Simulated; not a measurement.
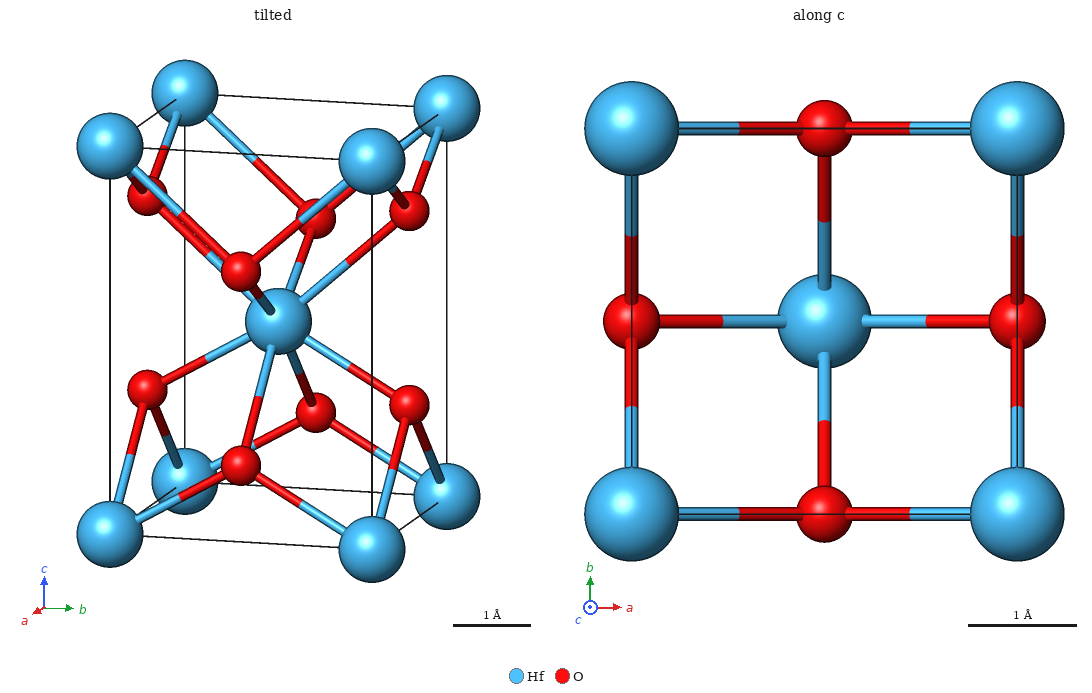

Ball-and-stick representation of a periodic structure, projected slightly off an axis and along the c axis. The conventional unit cell is drawn as a box.

HfO2, space group P4_2/nmc (No. 137), a = 3.577 Å, b = 3.577 Å, c = 5.202 Å, α = 90.00°, β = 90.00°, γ = 90.00°. It goes back to a structure listed in the Materials Project. Earlier steps of the study, as a rule a relaxation of our own, may have changed the cell and positions, so they can lie some per cent off the listed ones. It went into a calculation with the program.

This one geometry was computed with an electronic-structure code (DFT, plane waves, PAW) at four levels of theory: PBE, r2SCAN with spin-orbit coupling, HSE06 and r2SCAN. It was relaxed beforehand with r2SCAN.

**Which level gives the highest pressure at this volume, and what does that say about its equilibrium volume?**

Highest: PBE (5.9 GPa), which points to the largest equilibrium volume. Lowest, with the smallest volume: r2SCAN with spin-orbit coupling (-0.3 GPa), HSE06 (-0.1 GPa) and r2SCAN (0.0 GPa). Levels within 0.5 GPa of each other can't be told apart.

**How does the band gap change with the level of theory?**

PBE: a gap of 4.73 eV, indirect; r2SCAN: a gap of 5.26 eV, indirect; r2SCAN with spin-orbit coupling: a gap of 5.27 eV, indirect; HSE06: a gap of 6.37 eV, indirect.

**Collect the results in a table.**

| level | cutoff (eV) | k-mesh of the run's cell | gap (eV) | pressure (GPa) |
| --- | --- | --- | --- | --- |
| PBE | 420 | 8×8×6 | 4.73 | 5.9 |
| r2SCAN with spin-orbit coupling | 500 | 8×8×6 | 5.27 | -0.3 |
| HSE06 | 420 | 4×4×4 | 6.37 | -0.1 |
| r2SCAN | 500 | 8×8×6 | 5.26 | 0.0 |

Gaps are taken on the k-mesh, the band path or extra points of each run.

Run times: 4 timed runs behind this (inputs of 6 atoms) took 3.8 to 27 s of wall time each, on 2 threads of AMD EPYC 7R13 (Zen 3), plus one NVIDIA H100 GPU for 2 of the runs. Among them: PBE single point, 3.8 s on 2 threads; r2SCAN single point, 8.6 s on 2 threads; HSE06 single point, 27 s on one NVIDIA H100 GPU, with 2 threads. This isn't a like-for-like benchmark. The hosts were shared, and the program was a development build.
